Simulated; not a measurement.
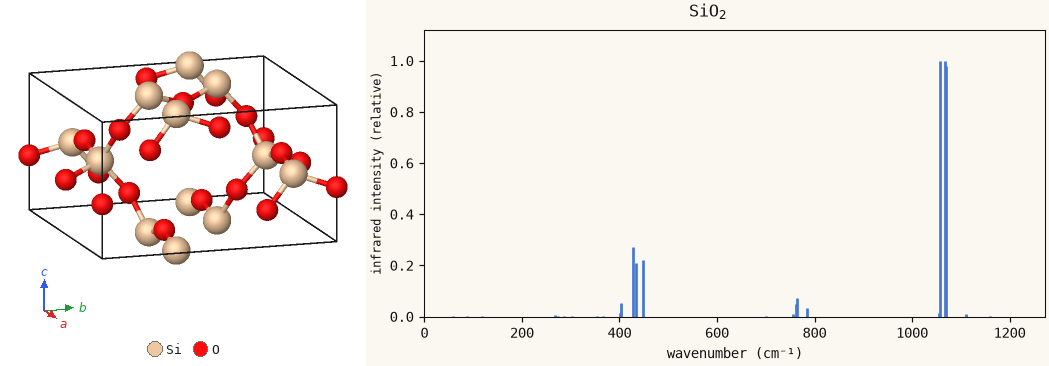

The figure shows the infrared spectrum of the zone-centre phonons for SiO₂, space group Ama2 (No. 40). The spectrum is scaled to its strongest line. These are zero-field (TO) frequencies; inactive modes don't show. The conventional cell is drawn beside the plot.

The given structure:
```cif
data_structure
_symmetry_space_group_name_H-M 'P 1'
_symmetry_Int_Tables_number 1
_cell_length_a 8.3355
_cell_length_b 5.0801
_cell_length_c 5.0801
_cell_angle_alpha 120.871
_cell_angle_beta 90.000
_cell_angle_gamma 90.000
_cell_volume 184.64
loop_
_atom_site_label
_atom_site_type_symbol
_atom_site_fract_x
_atom_site_fract_y
_atom_site_fract_z
_atom_site_occupancy
Si1 Si 0.93736 0.66923 0.33980 1
Si2 Si 0.43736 0.33980 0.66923 1
Si3 Si 0.56264 0.66923 0.33980 1
Si4 Si 0.06264 0.33980 0.66923 1
O1 O 0.00000 0.60106 0.60106 1
O2 O 0.54133 0.03112 0.46450 1
O3 O 0.25000 0.26342 0.57918 1
O4 O 0.45867 0.46450 0.03112 1
O5 O 0.75000 0.57918 0.26342 1
O6 O 0.04133 0.46450 0.03112 1
O7 O 0.50000 0.60106 0.60106 1
O8 O 0.95867 0.03112 0.46450 1
```

How it was computed, with an electronic-structure code: perturbation theory at the zone centre of a relaxed insulator, optical modes (intensities summed over a level), dielectric tensors and Born charges, a negative frequency is imaginary, spin-unpolarised plane waves. Level: PBEsol.

```json
{"setting": "periodic directions", "value": "3"}
{"setting": "potentials", "value": "PAW"}
{"setting": "wave cutoff", "value": "420 eV"}
{"setting": "k mesh", "value": "2×4×4"}
```

Q: Which are the strongest infrared lines?

A: The strongest infrared line is at 1066.6 cm⁻¹, followed by 1057.1 (100 % of it), 1069.5 (98 % of it) and 428.7 (27 % of it).

Keep in mind: empty bands loosely converged; reference bands not vouched for.

The PBEsol phonon run behind this took 18 s (wall time) on one NVIDIA H100 GPU, with 2 threads of AMD EPYC 7R13 (Zen 3). The host was shared, and the program was a development build.
